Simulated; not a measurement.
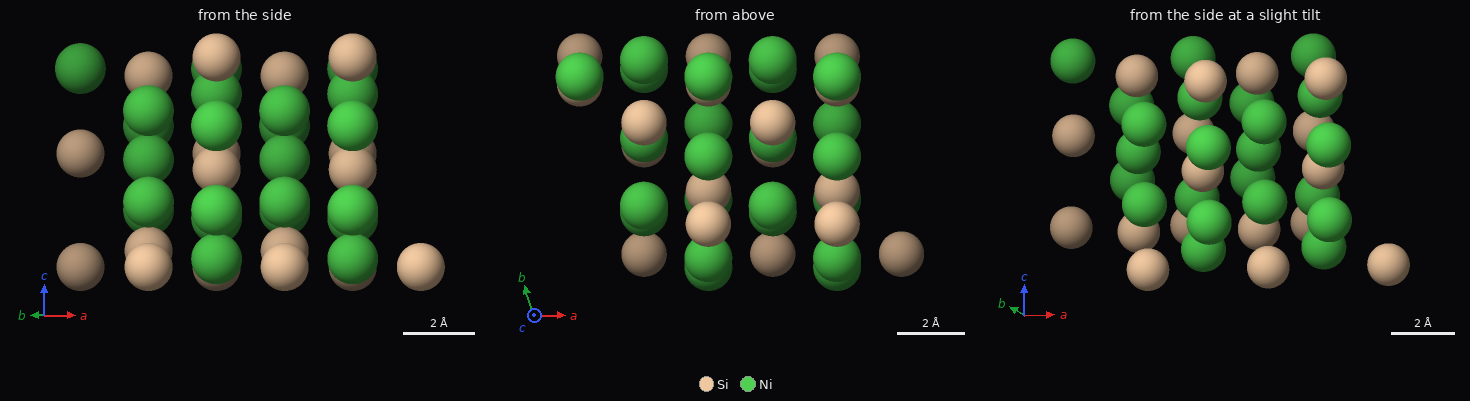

A spheres-only picture of a periodic slab, seen from the side, from above and from the side at a slight tilt. The surface normal points up in side views; the vacuum is left out. 2×1 cells are drawn in the plane, with atoms at the edges repeated.

The cell holds 6 Si, 9 Ni. The slab was cut from bulk SiNi2 (P6_3/mmc).

### Give the thickness from the bottom atom to the top atom.

About 6 Å from the lowest to the highest atom.

### What is the orientation of the surface?

(1 0 1).

Provenance: a structure as deposited in the Crystallography Open Database, from which, or from its relaxed cell, a slab was cut. The atoms were relaxed in a fixed cell with the program, DFT PBEsol, scalar-relativistic, plane waves, PAW, but for seven held in place.

Some atoms were held in place while the others relaxed, and force components of up to 1.0 eV/Å remain on the held ones.

Cost: a run of the PBEsol relaxation behind this (15 atoms in its input) took 4.1 min of wall time on 4 threads of Intel Xeon Platinum 8488C (Sapphire Rapids), with a peak memory of 2 GiB. The host was shared, so the time is rough. The program was a development build.
